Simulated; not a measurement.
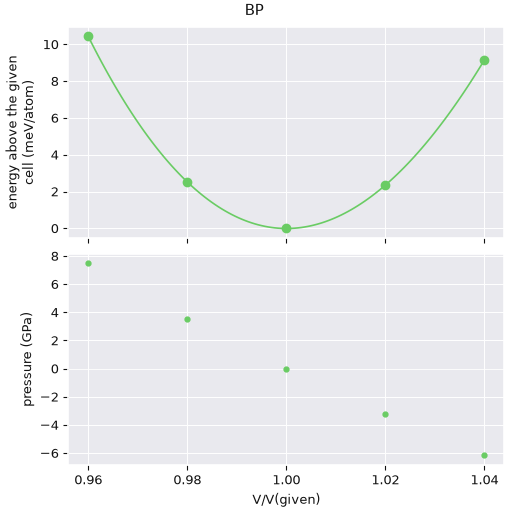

Calculation: plane-wave density functional theory, PAW datasets, Gaussian smearing 0.05 eV: equation of state, the given cell scaled in volume with shape and atoms relaxed at each volume (as far as symmetry leaves them free); third-order Birch-Murnaghan fit. Level: PBEsol, no spin polarisation.

- PAW set: soft_2
- wave cutoff: 420 eV
- k mesh: 12×12×12

Cell as given: a = 3.196 Å, b = 3.196 Å, c = 3.196 Å, α = 60.00°, β = 60.00°, γ = 60.00°; 2 atoms.

**Figure.** Energy above the given cell and pressure against V/V(given) for BP, space group F-43m (No. 216).

V(given) is 11.54 Å³/atom.

A third-order Birch–Murnaghan fit gives V0 = 11.54 Å³/atom, B0 = 169 GPa and B′ = 3.8. The energy above the given cell is 10.43 meV/atom at V/V(given) 0.96 and 9.16 meV/atom at 1.04; the lowest computed point is at V/V(given) 1.00 (0.00 meV/atom), and no other minimum shows. The pressure falls from 7.5 GPa at V/V(given) 0.96 to −6.2 GPa at 1.04, and changes sign near 1.00.

Cost: 5 of the runs behind this (PBEsol single point; inputs of 2 atoms) needed 0.72 to 2.8 s of wall time each (median 0.75 s), on 4 threads (processor not recorded). Launch command: `dft run input.yaml --threads 4 --pin off --max-ram 4096MiB --backend cpu --events-out ev --progress --plain --runs-dir out`. The program was a development build.
